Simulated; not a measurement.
# Two runs on Al2Ru

System: Al2Ru (I4/mmm, 3 atoms in the cell).
Method of run A: DFT r2SCAN, scalar-relativistic, plane waves, PAW, no spin polarisation.

The structure derives from a Materials Project entry. Text and figures count atoms from 1; the logs count them from 0 in places.

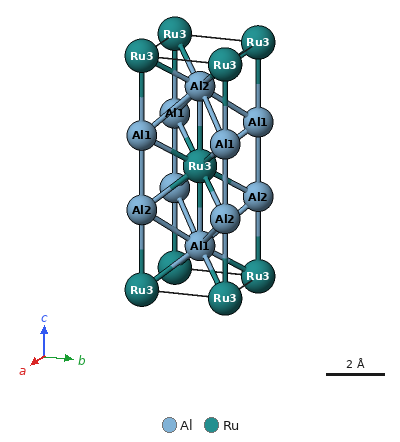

Fig. 1: The input geometry (ball-and-stick view of the cell 2 times as large as that of the calculation, set on its symmetry axes, seen slightly off an axis; atoms are numbered from 1 in the order of the input).

## The input, run A
```yaml
crystal:
  lattice:
    - [-1.56042162, 1.56042162, 4.22180559]
    - [1.56042162, -1.56042162, 4.22180559]
    - [1.56042162, 1.56042162, -4.22180559]
  atoms:
    - { symbol: Al, position: [0.65920219, 0.65920219, 0.0] }
    - { symbol: Al, position: [0.34079781, 0.34079781, 0.0] }
    - { symbol: Ru, position: [0.0, 0.0, 0.0] }
basis:
  ecutwfc: 500
kpoints:
  mp_grid: { grid: [18, 18, 18] }
hamiltonian:
  xc: r2scan
scf:
  occupations: { method: gaussian, width: 0.1 }
output:
  forces: true
  stress: true
  eigenvalues: true
  populations: true
```

Launched with:
```bash
dft run input.yaml --threads 1 --pin off --max-ram 2560MiB --backend cpu --events-out ev --progress --plain --runs-dir out
```

Hardware: 1 thread of Intel Xeon (Granite Rapids), 192 GiB of memory available, shared host.

## Output, shortened to warnings, some set-up lines, iterations and results (run A)
```
Basis set: ecut = 500 eV, 1047 PW (Γ), FFT grids on a1+a3, a2+a3, a3, exchange–correlation on 96×96×144 points (64 copies of the dense FFT grid, shifted against one another)
Symmetry: 16 space group operations
k-points: 480 of 5832
Initial density: superposition of atomic densities (neutral atoms: chi_scale 0, normalization atom), corrected by the library's trained network
[...]
SCF iter   1: F=—  HF=-6973.751829 eV  |F-HF|=—  |Δ(HF+E_count)|=         —  Δρ=8.66e-3  dr2=1.71e-2  dr2_τ=3.64e-2  ethr=1.77e-3  ⟨swp⟩=5.2  Hψ=39533  notcnv=0
SCF iter   2: F=—  HF=-6973.774942 eV  |F-HF|=—  |Δ(HF+E_count)|=   2.31e-2  Δρ=4.18e-3  dr2=6.86e-3  dr2_τ=4.59e-4  ethr=7.76e-5  ⟨swp⟩=2.0  Hψ=16960  notcnv=0
SCF iter   3: F=—  HF=-6973.776607 eV  |F-HF|=—  |Δ(HF+E_count)|=   1.67e-3  Δρ=5.22e-3  dr2=1.68e-2  dr2_τ=1.20e-3  ethr=3.12e-5  ⟨swp⟩=2.0  Hψ=10618  notcnv=0  recentre
SCF iter   4: F=—  HF=-6973.773859 eV  |F-HF|=—  |Δ(HF+E_count)|=   2.75e-3  Δρ=6.99e-4  dr2=7.52e-5  dr2_τ=9.90e-6  ethr=3.12e-5  ⟨swp⟩=2.5  Hψ=11380  notcnv=0
SCF iter   5: F=—  HF=-6973.773857 eV  |F-HF|=—  |Δ(HF+E_count)|=   1.23e-6  Δρ=2.35e-4  dr2=7.22e-6  dr2_τ=7.01e-7  ethr=3.42e-7  ⟨swp⟩=2.5  Hψ=12472  notcnv=0
SCF iter   6: F=-6973.773861 eV  HF=-6973.773861 eV  |F-HF|=5.60e-8  |Δ(HF+E_count)|=   3.50e-6  Δρ=2.52e-5  dr2=9.88e-8  dr2_τ=1.38e-8  ethr=4.55e-10  ⟨swp⟩=3.8  Hψ=38048  …
SCF 1 converged in 6 iterations: F = -6973.773861 eV  dr2 = 9.88e-8
SCF converged after 6 iterations
Free energy (F): -6973.773861 eV
Harris-Foulkes:  -6973.773861 eV  (|F-HF|=5.60e-8)
Internal energy: -6973.773364 eV  (E = F + TS)
E sigma→0 (E₀):  -6973.773612 eV
Entropy (-TS):   -0.000497 eV (-0.166 meV/atom)
Fermi energy:    14.115924 eV
--- Per-component energies (eV) ---
  E_band       = -161.330554
  E_kinetic    = 566.743978
  E_local      = -2142.687546  (includes V_loc(G=0)·N_el)
  E_nonlocal   = 362.380553
  E_hartree    = 800.249133
  E_xc         = -260.662575
  E_vxc        = -333.843726  (∫ρ·V_xc dr)
  E_paw        = -4425.982214  (= ΣΔE_a)
  E_vpaw       = -236.199946  (= ΣTr[D̂ρ^β])
  E_aug_tail   = 0.000085  (compensation charges beyond the density's cutoff)
  E_vtau       = 21.781666  (kinetic-family band-sum trace: ∫τ·v_τ [+ j·A + Jᵃ·Aᵃ] dr)
  E_ewald      = -1873.383606
  E_core_change = -0.431172  (= ΣΔE_core)
  E_smearing   = -0.000497  (= −TS)
  E_closure    = 0.000000  (closes the sum)
  Σ components = -6973.773861   (vs F -6973.773861, Δ=0.00e0)
--- Forces (eV/Å), atoms counted from 1 ---
  atom   1  Al     0.00000000    -0.00000000    -0.01841695
  atom   2  Al    -0.00000000    -0.00000000     0.01841695
  atom   3  Ru     0.00000000     0.00000000    -0.00000000
  max |Σ_I F_I| component: 1.39e-17 eV/Å
--- Stress (GPa, compression-positive) ---
        0.160633      -0.000000       0.000000
       -0.000000       0.160633       0.000000
        0.000000       0.000000       0.041732
  P = ⅓ Tr σ = 0.1210 GPa (1.210 kbar)
--- Löwdin populations: 3 sites ---
  site symbol       q [e]
     0     Al      2.9382
     1     Al      2.9382
     2     Ru     15.9776
  spilling = 0.006634 (of n_electrons = 22.000000)
```

The input of run B differs as follows (lines with − go, lines with + come):
```diff
-  mp_grid: { grid: [18, 18, 18] }
+  mp_grid: { grid: [8, 8, 8] }
-  populations: true
```

Predict how the results change.

The free energy of run B is 0.12 meV per atom higher, which measures how much it depends on this numerical setting. The SCF takes 7 iterations against 6. The irreducible k-points go from 480 to 59. On the same kind of shared host run B took about 0.16 times as long.

## Output, shortened to warnings, some set-up lines, iterations and results (run B)
```
Basis set: ecut = 500 eV, 1047 PW (Γ), FFT grids on a1+a3, a2+a3, a3, exchange–correlation on 96×96×144 points (64 copies of the dense FFT grid, shifted against one another)
Symmetry: 16 space group operations
k-points: 59 of 512
Initial density: superposition of atomic densities (neutral atoms: chi_scale 0, normalization atom), corrected by the library's trained network
[...]
SCF iter   1: F=—  HF=-6973.751241 eV  |F-HF|=—  |Δ(HF+E_count)|=         —  Δρ=8.46e-3  dr2=1.62e-2  dr2_τ=3.62e-2  ethr=1.77e-3  ⟨swp⟩=5.2  Hψ=4831  notcnv=0
SCF iter   2: F=—  HF=-6973.775081 eV  |F-HF|=—  |Δ(HF+E_count)|=   2.38e-2  Δρ=4.82e-3  dr2=6.52e-3  dr2_τ=1.50e-4  ethr=7.34e-5  ⟨swp⟩=2.0  Hψ=2050  notcnv=0
SCF iter   3: F=—  HF=-6973.778147 eV  |F-HF|=—  |Δ(HF+E_count)|=   3.07e-3  Δρ=6.31e-3  dr2=2.78e-2  dr2_τ=1.76e-3  ethr=2.96e-5  ⟨swp⟩=2.0  Hψ=1314  notcnv=0  recentre
SCF iter   4: F=—  HF=-6973.773533 eV  |F-HF|=—  |Δ(HF+E_count)|=   4.61e-3  Δρ=1.00e-3  dr2=4.81e-4  dr2_τ=4.86e-5  ethr=2.96e-5  ⟨swp⟩=2.6  Hψ=1536  notcnv=0
SCF iter   5: F=—  HF=-6973.773480 eV  |F-HF|=—  |Δ(HF+E_count)|=   5.22e-5  Δρ=2.16e-4  dr2=1.14e-5  dr2_τ=8.48e-7  ethr=2.19e-6  ⟨swp⟩=2.4  Hψ=1275  notcnv=0
SCF iter   6: F=—  HF=-6973.773487 eV  |F-HF|=—  |Δ(HF+E_count)|=   6.07e-6  Δρ=1.92e-5  dr2=5.99e-8  dr2_τ=2.97e-8  ethr=4.55e-10  ⟨swp⟩=4.4  Hψ=4867  notcnv=0
SCF iter   7: F=-6973.773487 eV  HF=-6973.773487 eV  |F-HF|=7.86e-10  |Δ(HF+E_count)|=   6.52e-8  Δρ=4.08e-6  dr2=4.19e-9  dr2_τ=4.94e-10  ethr=2.72e-10  ⟨swp⟩=2.2  Hψ=3334  …
SCF 1 converged in 7 iterations: F = -6973.773487 eV  dr2 = 4.19e-9
SCF converged after 7 iterations
Free energy (F): -6973.773487 eV
Harris-Foulkes:  -6973.773487 eV  (|F-HF|=7.86e-10)
Internal energy: -6973.772099 eV  (E = F + TS)
E sigma→0 (E₀):  -6973.772793 eV
Entropy (-TS):   -0.001388 eV (-0.463 meV/atom)
Fermi energy:    14.171934 eV
--- Per-component energies (eV) ---
  E_band       = -161.253412
  E_kinetic    = 566.764563
  E_local      = -2142.787653  (includes V_loc(G=0)·N_el)
  E_nonlocal   = 362.392102
  E_hartree    = 800.324418
  E_xc         = -260.663107
  E_vxc        = -333.847785  (∫ρ·V_xc dr)
  E_paw        = -4425.987729  (= ΣΔE_a)
  E_vpaw       = -236.209434  (= ΣTr[D̂ρ^β])
  E_aug_tail   = 0.000085  (compensation charges beyond the density's cutoff)
  E_vtau       = 21.783888  (kinetic-family band-sum trace: ∫τ·v_τ [+ j·A + Jᵃ·Aᵃ] dr)
  E_ewald      = -1873.383606
  E_core_change = -0.431172  (= ΣΔE_core)
  E_smearing   = -0.001388  (= −TS)
  E_closure    = -0.000000  (closes the sum)
  Σ components = -6973.773487   (vs F -6973.773487, Δ=0.00e0)
--- Forces (eV/Å), atoms counted from 1 ---
  atom   1  Al    -0.00000000     0.00000000    -0.03001634
  atom   2  Al     0.00000000    -0.00000000     0.03001634
  atom   3  Ru     0.00000000    -0.00000000     0.00000000
  max |Σ_I F_I| component: 3.47e-18 eV/Å
--- Stress (GPa, compression-positive) ---
        0.188467       0.000000      -0.000000
        0.000000       0.188467      -0.000000
        0.000000       0.000000      -0.015731
  P = ⅓ Tr σ = 0.1204 GPa (1.204 kbar)
```

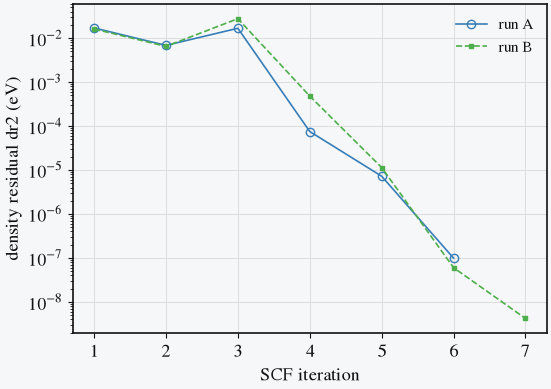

Fig. 2: Convergence of the two runs: density residual dr2 against the SCF iteration. Run A takes 6 iterations in all, and run B takes 7.

## The two runs side by side

```tsv
quantity	run A	run B
outcome	converged	converged
free energy per atom (eV)	−2324.5913	−2324.5912
energy per atom, smearing taken to zero (eV)	−2324.5912	−2324.5909
gap on the mesh (eV)	0.00	0.00
pressure (GPa)	0.12	0.12
largest force (eV/Å)	0.018	0.030
SCF iterations	6	7
irreducible k-points	480	59
plane waves at Γ	1047	1047
wall time (shared host)	20 s	3.1 s
```
